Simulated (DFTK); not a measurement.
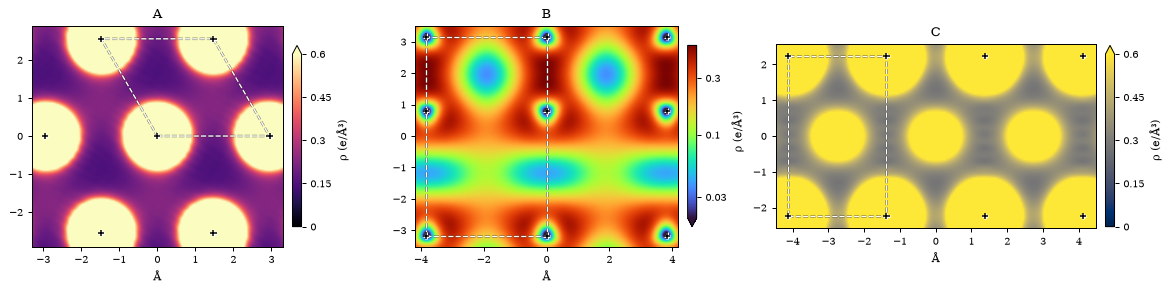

The valence pseudo-density of 3 systems, each on a plane through atoms (crosses mark nuclei in the plane).

Method: Kohn-Sham DFT of a periodic cell, PBE, dojo.nc.sr.PBE.v0_4_1.standard.upf (DFTK).

System 1: Si, the (010) plane of the conventional cell. Space group P6₃/mmc; a cell that goes back to a database of computed crystals (as listed there, or changed since), not necessarily the ambient phase.

System 2: Ti, the (001) plane of the conventional cell. Space group P6₃/mmc.

```
CELL_PARAMETERS angstrom
2.95000 0.00000 0.00000
-1.47500 2.55477 0.00000
0.00000 0.00000 4.68000
ATOMIC_POSITIONS crystal
Ti 0.66667 0.33333 0.75000
Ti 0.33333 0.66667 0.25000
```

System 3: Ir, the (100) plane of the conventional cell. Space group P6₃/mmc; a cell that goes back to a database of computed crystals (as listed there, or changed since), not necessarily the ambient phase.

```cif
data_structure
_symmetry_space_group_name_H-M 'P 1'
_symmetry_Int_Tables_number 1
_cell_length_a 2.7514
_cell_length_b 2.7514
_cell_length_c 4.4623
_cell_angle_alpha 90.000
_cell_angle_beta 90.000
_cell_angle_gamma 120.000
_cell_volume 29.25
loop_
_atom_site_label
_atom_site_type_symbol
_atom_site_fract_x
_atom_site_fract_y
_atom_site_fract_z
_atom_site_occupancy
Ir1 Ir 0.33333 0.66667 0.25000 1
Ir2 Ir 0.66667 0.33333 0.75000 1
```

Q: Which map belongs to which system?

A: Panel A is system 2, Ti: the plane holds Ti. Ti–Ti (2.95 Å): ρ is about 0.18 e/Å³ halfway. Panel B is system 1, Si: the plane holds Si. Si–Si (2.37 Å): ρ at the midpoint is about 0.56 e/Å³. Panel C is system 3, Ir: the plane holds Ir. Ir–Ir (2.75 Å): ρ at the midpoint is about 0.43 e/Å³.

Run times: 3 timed runs behind this (PBE single point; inputs of 2 to 4 atoms) needed 70 s to 5.3 min of wall time each, on one thread of various Intel Xeon processors. Launch command: `julia --threads=1 run.jl`. The hosts were shared, so the times are rough.
